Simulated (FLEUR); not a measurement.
# Sb (Fm-3m) in FLEUR: convergence with Kmax

Aim: find how far Kmax must go before the results for Sb settle, at PBE. This setting moves, with any that are tied to it; all else stays.

All numbers are computed with FLEUR MaX-R8.1 (later development tree); they aren't measurements. Logs are shortened: lines on timing, memory, paths and dates and some standing lists are left out, and cuts for length are marked.

### 1 Starting point

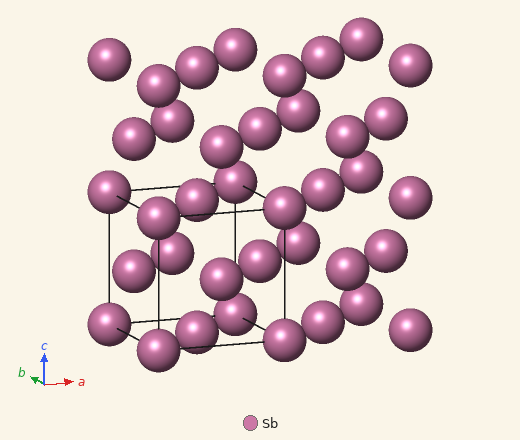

The structure, seen slightly off an axis (antimony pink).

This isn't the form of Sb at room conditions, which is rhombohedral.

### 2 With Kmax 2.6

Contents of inp.xml:

```xml
<?xml version="1.0" encoding="UTF-8" standalone="no"?>
<fleurInput fleurInputVersion="0.39">
   <comment>
      Sb                                                                                                  
   </comment>
   <calculationSetup>
      <cutoffs Kmax="2.6" Gmax="16.5" GmaxXC="16.5" numbands="0"/>
      <scfLoop itmax="60" minDistance="0.00001" maxIterBroyd="15" imix="Anderson" alpha="0.05" precondParam="0.0" spinf="2.0" sdNocoIR="T"/>
      <coreElectrons ctail="T" frcor="F" kcrel="0" coretail_lmax="0"/>
      <xcFunctional name="pbe" relativisticCorrections="F"/>
      <magnetism jspins="1"/>
      <soc l_soc="F" theta="0.0" phi="0.0" spav="F"/>
      <expertModes spex="0" secvar="F"/>
      <geometryOptimization l_f="T" forcealpha="1.0" forcemix="BFGS" epsdisp="0.0005" epsforce="0.0002"/>
      <ldaU l_linMix="F" mixParam="0.05" spinf="1.0"/>
   </calculationSetup>
   <cell>
      <bzIntegration valenceElectrons="21.0" mode="hist" fermiSmearingEnergy="0.00183747">
         <kPointListSelection listName="default-1"/>
         <!-- k-points included here -->
         <xi:include xmlns:xi="http://www.w3.org/2001/XInclude" href="kpts.xml"> </xi:include>
      </bzIntegration>
      <!-- symmetry operations included here -->
      <xi:include xmlns:xi="http://www.w3.org/2001/XInclude" href="sym.xml"> </xi:include>
      <bulkLattice scale="1.0">
         <bravaisMatrix>
            <row-1>    0.0000000000000000     4.4809989408298998     4.4809989408298998</row-1>
            <row-2>    4.4809989408298998     0.0000000000000000     4.4809989408298998</row-2>
            <row-3>    4.4809989408298998     4.4809989408298998     0.0000000000000000</row-3>
         </bravaisMatrix>
      </bulkLattice>
   </cell>
   <atomSpecies>
      <species name="Antimony (Sb)" element="Sb" atomicNumber="51">
         <mtSphere radius="2.66" gridPoints="879" logIncrement="0.015"/>
         <atomicCutoffs lmax="10" lnonsphr="10"/>
         <electronConfig flipSpins="F">
            <coreConfig>(1s1/2) (2s1/2) (2p1/2) (2p3/2) (3s1/2) (3p1/2) (3p3/2) (4s1/2) (3d3/2) (3d5/2)</coreConfig>
            <valenceConfig>(4p1/2) (4p3/2) (5s1/2) (4d3/2) (4d5/2) (5p1/2) (5p3/2)</valenceConfig>
            <stateOccupation state="(5p1/2)" spinUp="0.500000" spinDown="0.500000"/>
            <stateOccupation state="(5p3/2)" spinUp="1.000000" spinDown="1.000000"/>
         </electronConfig>
         <energyParameters s="5" p="5" d="5" f="4"/>
         <lo type="SCLO" l="1" n="4" eDeriv="0"/>
         <lo type="SCLO" l="1" n="4" eDeriv="1"/>
         <lo type="SCLO" l="2" n="4" eDeriv="0"/>
         <lo type="SCLO" l="2" n="4" eDeriv="1"/>
         <lo type="SCLO" l="0" n="5" eDeriv="2"/>
         <lo type="SCLO" l="3" n="4" eDeriv="2"/>
      </species>
   </atomSpecies>
   <atomGroups>
      <atomGroup species="Antimony (Sb)">
         <relPos label="                   1">.0000000000 .0000000000 .0000000000</relPos>
         <force calculate="T" relaxXYZ="TTT"/>
      </atomGroup>
   </atomGroups>
   <output dos="F" band="F" slice="F">
      <checks vchk="F" cdinf="F"/>
      <bandDOS minEnergy="-.5*Htr" maxEnergy="0.5*Htr" sigma="0.015" storeEVData="T"/>
      <vacuumDOS vacdos="F" integ="F" star="F" nstars="0" locx1="0.0" locy1="0.0" locx2="0.0" locy2="0.0" nstm="0" tworkf="0.0"/>
      <unfoldingBand unfoldBand="F" supercellX="1" supercellY="1" supercellZ="1"/>
      <plotting iplot="0" polar="F">
         <plot TwoD="T" vec1="  1.0  0.0  0.0" vec2="  0.0  1.0  0.0" vec3="  0.0  0.0  1.0" zero="  0.0  0.0  0.0" file="plot"/>
      </plotting>
      <chargeDensitySlicing numkpt="0" minEigenval="0.0" maxEigenval="0.0" nnne="0" pallst="F"/>
      <specialOutput eonly="F"/>
      <moessbauerParams electricFieldGradient="T" isomerShift="T" coreHyperfine="T" valenceHyperfine="T"/>
      <magneticCircularDichroism mcd="F" energyLo="-10.0" energyUp="0.0"/>
   </output>
  <!-- We include the file relax.xml here to enable relaxations (see documentation) -->
  <xi:include xmlns:xi="http://www.w3.org/2001/XInclude" href="relax.xml"> <xi:fallback/> </xi:include>
</fleurInput>
```

Contents of crystal.txt:

```
Sb
&input cartesian=F /
0.0000000000  2.3712425216  2.3712425216
2.3712425216  0.0000000000  2.3712425216
2.3712425216  2.3712425216  0.0000000000
1.8897261246
1.0 1.0 1.0

1
51 0.0000000000  0.0000000000  0.0000000000

&kpt div1=8 div2=8 div3=8 gamma=T /
```

Potentials or basis: all-electron, FLAPW.

On the command line:

```bash
$ inpgen -f crystal.txt -profile fastHighL
$ # inp.xml edited to the form shown
$ fleur_MPI
```

It took 11 s on 1 thread of Arm Neoverse V2, shared host; peak memory 0.07 GiB.

What came out:

```yaml
Free_energy: -176426.6456 eV
Band_gap_on_the_k_mesh: none (metal or under the smearing width)
Valence_electrons_inside_the_program's_atomic_spheres: Sb 19.02 (radii Sb 2.66 bohr)
```

### 3 With Kmax 3

inp.xml, as its differences from that of step 2:

```diff
@@ -6,3 +6,3 @@
    <calculationSetup>
-      <cutoffs Kmax="2.6" Gmax="16.5" GmaxXC="16.5" numbands="0"/>
+      <cutoffs Kmax="3.0" Gmax="16.5" GmaxXC="16.5" numbands="0"/>
       <scfLoop itmax="60" minDistance="0.00001" maxIterBroyd="15" imix="Anderson" alpha="0.05" precondParam="0.0" spinf="2.0" sdNocoIR="T"/>
```

crystal.txt is that of step 2.

Potentials or basis: all-electron, FLAPW.

On the command line:

```bash
$ inpgen -f crystal.txt -profile fastHighL
$ # inp.xml edited to the form shown
$ fleur_MPI
```

Run time: 12 s. Hardware: 1 thread of Arm Neoverse V2, shared host; peak memory 0.07 GiB.

What came out:

| Property | Result |
| --- | --- |
| Free energy | -176426.8865 eV |
| Band gap on the k mesh | none (metal or under the smearing width) |
| Valence electrons inside the program's atomic spheres | Sb 19.03 (radii Sb 2.66 bohr) |

### 4 With Kmax 3.4

inp.xml, as its differences from that of step 3:

```diff
@@ -6,3 +6,3 @@
    <calculationSetup>
-      <cutoffs Kmax="3.0" Gmax="16.5" GmaxXC="16.5" numbands="0"/>
+      <cutoffs Kmax="3.4" Gmax="16.5" GmaxXC="16.5" numbands="0"/>
       <scfLoop itmax="60" minDistance="0.00001" maxIterBroyd="15" imix="Anderson" alpha="0.05" precondParam="0.0" spinf="2.0" sdNocoIR="T"/>
```

crystal.txt is that of step 3.

On the command line:

```bash
$ inpgen -f crystal.txt -profile fastHighL
$ # inp.xml edited to the form shown
$ fleur_MPI
```

It took 13 s on 1 thread of Arm Neoverse V2, shared host; peak memory 0.07 GiB.

What came out:

| Property | Result |
| --- | --- |
| Free energy | -176426.9505 eV |
| Band gap on the k mesh | none (metal or under the smearing width) |
| Valence electrons inside the program's atomic spheres | Sb 19.03 (radii Sb 2.66 bohr) |

### 5 With Kmax 3.8

inp.xml, as its differences from that of step 4:

```diff
@@ -6,3 +6,3 @@
    <calculationSetup>
-      <cutoffs Kmax="3.4" Gmax="16.5" GmaxXC="16.5" numbands="0"/>
+      <cutoffs Kmax="3.8" Gmax="16.5" GmaxXC="16.5" numbands="0"/>
       <scfLoop itmax="60" minDistance="0.00001" maxIterBroyd="15" imix="Anderson" alpha="0.05" precondParam="0.0" spinf="2.0" sdNocoIR="T"/>
```

crystal.txt is that of step 4.

On the command line:

```bash
$ inpgen -f crystal.txt -profile fastHighL
$ # inp.xml edited to the form shown
$ fleur_MPI
```

Run time: 16 s. Hardware: 1 thread of Arm Neoverse V2, shared host; peak memory 0.07 GiB.

What came out:

```
Free energy                                           : -176426.9647 eV
Band gap on the k mesh                                : none (metal or under the smearing width)
Valence electrons inside the program's atomic spheres : Sb 19.03 (radii Sb 2.66 bohr)
```

### 6 With Kmax 4.2

inp.xml, as its differences from that of step 5:

```diff
@@ -6,3 +6,3 @@
    <calculationSetup>
-      <cutoffs Kmax="3.8" Gmax="16.5" GmaxXC="16.5" numbands="0"/>
+      <cutoffs Kmax="4.2" Gmax="16.5" GmaxXC="16.5" numbands="0"/>
       <scfLoop itmax="60" minDistance="0.00001" maxIterBroyd="15" imix="Anderson" alpha="0.05" precondParam="0.0" spinf="2.0" sdNocoIR="T"/>
```

crystal.txt is that of step 5.

Potentials or basis: all-electron, FLAPW.

On the command line:

```bash
$ inpgen -f crystal.txt -profile fastHighL
$ # inp.xml edited to the form shown
$ fleur_MPI
```

It took 18 s on 1 thread of Arm Neoverse V2, shared host; peak memory 0.07 GiB.

Results:

```yaml
Free_energy: -176426.9675 eV
Band_gap_on_the_k_mesh: none (metal or under the smearing width)
Valence_electrons_inside_the_program's_atomic_spheres: Sb 19.03 (radii Sb 2.66 bohr)
```

### 7 With Kmax 4.6

inp.xml, as its differences from that of step 6:

```diff
@@ -6,3 +6,3 @@
    <calculationSetup>
-      <cutoffs Kmax="4.2" Gmax="16.5" GmaxXC="16.5" numbands="0"/>
+      <cutoffs Kmax="4.6" Gmax="16.5" GmaxXC="16.5" numbands="0"/>
       <scfLoop itmax="60" minDistance="0.00001" maxIterBroyd="15" imix="Anderson" alpha="0.05" precondParam="0.0" spinf="2.0" sdNocoIR="T"/>
```

crystal.txt is that of step 6.

On the command line:

```bash
$ inpgen -f crystal.txt -profile fastHighL
$ # inp.xml edited to the form shown
$ fleur_MPI
```

Wall time 24 s (1 thread of Arm Neoverse V2, shared host); peak memory 0.07 GiB.

Results:

* Free energy: -176426.9680 eV
* Band gap on the k mesh: none (metal or under the smearing width)
* Valence electrons inside the program's atomic spheres: Sb 19.03 (radii Sb 2.66 bohr)

### 8 With Kmax 5

inp.xml, as its differences from that of step 7:

```diff
@@ -6,3 +6,3 @@
    <calculationSetup>
-      <cutoffs Kmax="4.6" Gmax="16.5" GmaxXC="16.5" numbands="0"/>
+      <cutoffs Kmax="5.0" Gmax="16.5" GmaxXC="16.5" numbands="0"/>
       <scfLoop itmax="60" minDistance="0.00001" maxIterBroyd="15" imix="Anderson" alpha="0.05" precondParam="0.0" spinf="2.0" sdNocoIR="T"/>
```

crystal.txt is that of step 7.

On the command line:

```bash
$ inpgen -f crystal.txt -profile fastHighL
$ # inp.xml edited to the form shown
$ fleur_MPI
```

Run time: 29 s. Hardware: 1 thread of Arm Neoverse V2, shared host; peak memory 0.07 GiB.

Results:

* Free energy: -176426.9681 eV
* Band gap on the k mesh: none (metal or under the smearing width)
* Valence electrons inside the program's atomic spheres: Sb 19.03 (radii Sb 2.66 bohr)

### 9 With Kmax 5.5

inp.xml, as its differences from that of step 8:

```diff
@@ -6,3 +6,3 @@
    <calculationSetup>
-      <cutoffs Kmax="5.0" Gmax="16.5" GmaxXC="16.5" numbands="0"/>
+      <cutoffs Kmax="5.5" Gmax="16.5" GmaxXC="16.5" numbands="0"/>
       <scfLoop itmax="60" minDistance="0.00001" maxIterBroyd="15" imix="Anderson" alpha="0.05" precondParam="0.0" spinf="2.0" sdNocoIR="T"/>
```

crystal.txt is that of step 8.

Potentials or basis: all-electron, FLAPW.

On the command line:

```bash
$ inpgen -f crystal.txt -profile fastHighL
$ # inp.xml edited to the form shown
$ fleur_MPI
```

What it wrote:

```text
Welcome to FLEUR        (www.flapw.de)
      MaX-Release 8.1          (www.max-centre.eu)

 ========== k-point set info ==========
 Selected k-point list: default-1
 k-point list type: mesh
 8 x 8 x 8
 Number of k points: 29

 ------------Calculation Setup---------------------------
 Number of MPI-tasks      :            1
 Number of PE/node        :            1
 Number of OMP-threads    :            1
 Most efficient MPI parallelization for:
           1          29
 Additional eigenvalue parallelization possible
 Number of basis functions:          573
 Approximate size of matrices (H+S) per k-point:         0.005 GB
 --------------------------------------------------------
 Iteration:     1   Distance:       4.59084813 me/bohr^3
 Iteration:     2   Distance:       4.30202133 me/bohr^3
 Iteration:     3   Distance:       1.20097261 me/bohr^3
 Iteration:     4   Distance:       0.12234006 me/bohr^3
 Iteration:     5   Distance:       0.11233335 me/bohr^3
 Iteration:     6   Distance:       0.00706092 me/bohr^3
 Iteration:     7   Distance:       0.00328684 me/bohr^3
 Iteration:     8   Distance:       0.00087106 me/bohr^3
 Iteration:     9   Distance:       0.00010614 me/bohr^3
 Iteration:    10   Distance:       0.00005925 me/bohr^3
 Iteration:    11   Distance:       0.00000253 me/bohr^3

 ********************************************************************
 Run finished successfully
 Stop message:
   Structural relaxation: Done
 ********************************************************************
```

out.xml (last iteration):

```text
<iteration numberForCurrentRun="   12" overallNumber="   12">
         <energyParameters units="Htr">
            <atomicEP atomType="1" spin="1" branch="5s" branchLowest="-4.98" branchHighest="0.54" value="-0.0195384598"/>
            <atomicEP atomType="1" spin="1" branch="5p" branchLowest="-3.25" branchHighest="1.16" value="0.2402986289"/>
            <atomicEP atomType="1" spin="1" branch="5d" branchLowest="-0.72" branchHighest="2.25" value="0.4668882329"/>
            <atomicEP atomType="1" spin="1" branch="4f" branchLowest="-9.99" branchHighest="1.72" value="0.6200438048"/>
            <loAtomicEP atomType="1" spin="1" branch="4p" branchLowest="-27.06" branchHighest="-3.25" value="-3.2578547857"/>
            <loAtomicEP atomType="1" spin="1" branch="4p" branchLowest="-27.06" branchHighest="-3.25" value="-3.2578547857"/>
            <loAtomicEP atomType="1" spin="1" branch="4d" branchLowest="-18.45" branchHighest="-0.72" value="-0.7394347205"/>
            <loAtomicEP atomType="1" spin="1" branch="4d" branchLowest="-18.45" branchHighest="-0.72" value="-0.7394347205"/>
            <loAtomicEP atomType="1" spin="1" branch="5s" branchLowest="-4.98" branchHighest="0.54" value="-0.0195384598"/>
            <loAtomicEP atomType="1" spin="1" branch="4f" branchLowest="-9.99" branchHighest="1.72" value="0.6200446549"/>
         </energyParameters>
         <eigenvalues>
            <eigenvaluesAt spin="1" ikpt="1" k_x="0.00000000" k_y="0.00000000" k_z="0.00000000">
                      -3.2479284081       -3.2479284081       -3.2479284081       -0.7433451859       -0.7433451859
[... 59 lines left out ...]
            <isomerShift atomType="1" nucleusRadius="0.0001171" averageDensity="212748.36071"/>
            <electricFieldGradient atomType="1" VXX="0.00000" VYY="0.00000" VZZ="0.00000" asymParam="0.00000">
            </electricFieldGradient>
         </moessbauerParams>
         <totalEnergy                                    value="    -6483.5711445848" units="Htr">
            <sumOfEigenvalues                            value="    -3921.8494997397">
               <coreElectrons value="-3895.6325343740"/>
               <valenceElectrons value="-26.2169653657"/>
            </sumOfEigenvalues>
            <densityCoulombPotentialIntegral value="-10539.5495709536"/>
            <densityEffectivePotentialIntegral value="-10762.3923955786"/>
            <chargeDenXCDenIntegral value="-170.7370881967"/>
            <FockExchangeEnergyValence value="0.0000000000"/>
            <FockExchangeEnergyCore value="0.0000000000"/>
            <atomTypeDependentContributions atomType="1">
               <electronNucleiInteractionDifferentMTs value="7857.2130619960"/>
               <MadelungTerm value="-26.3891047542"/>
            </atomTypeDependentContributions>
            <tkbTimesEntropy value="0.0003475759"/>
            <freeEnergy value="-6483.5714921607"/>
            <extrapolationTo0K value="-6483.5713183728"/>
         </totalEnergy>
         <totalForcesOnRepresentativeAtoms units="Htr/bohr">
            <forceTotal atomType="1" x="0.000000" y="0.000000" z="0.000000" F_x="0.00000000" F_y="0.00000000" F_z="0.00000000"/>
         </totalForcesOnRepresentativeAtoms>
      </iteration>
```

Wall time 41 s (1 thread of Arm Neoverse V2, shared host); peak memory 0.07 GiB.

Results:

- Free energy: -176426.9681 eV
- Band gap on the k mesh: none (metal or under the smearing width)
- Valence electrons inside the program's atomic spheres: Sb 19.03 (radii Sb 2.66 bohr)

### 10 The series at a glance

```tsv
Kmax	energy less the tightest run, at zero smearing (meV/atom)	SCF cycles	CPU time (s)	peak memory (GiB)
2.6	322.54	12	11	0.07
3	81.62	12	12	0.07
3.4	17.60	12	13	0.07
3.8	3.42	12	16	0.07
4.2	0.59	12	18	0.07
4.6	0.08	12	24	0.07
5	0.01	12	29	0.07
5.5	0.00	12	41	0.07
```

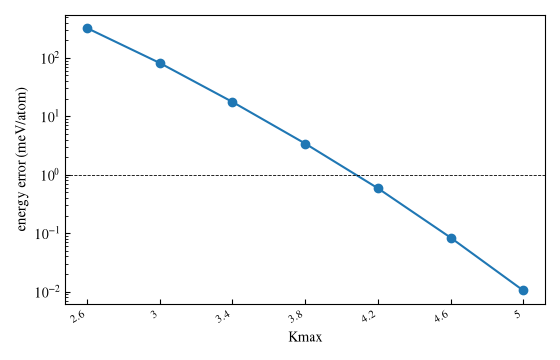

Size of the energy error against the tightest run, which is left out; errors under 0.01 meV/atom are drawn at 0.01, and the dashed line marks 1 meV/atom.

Against the tightest run, the energy stays within 1 meV/atom from 4.2 on. The tightest run that finished is the yardstick and may itself not be fully converged.

Caveats: the cutoff is high for the widest sphere, where the basis turns nearly dependent and energies can drift low.
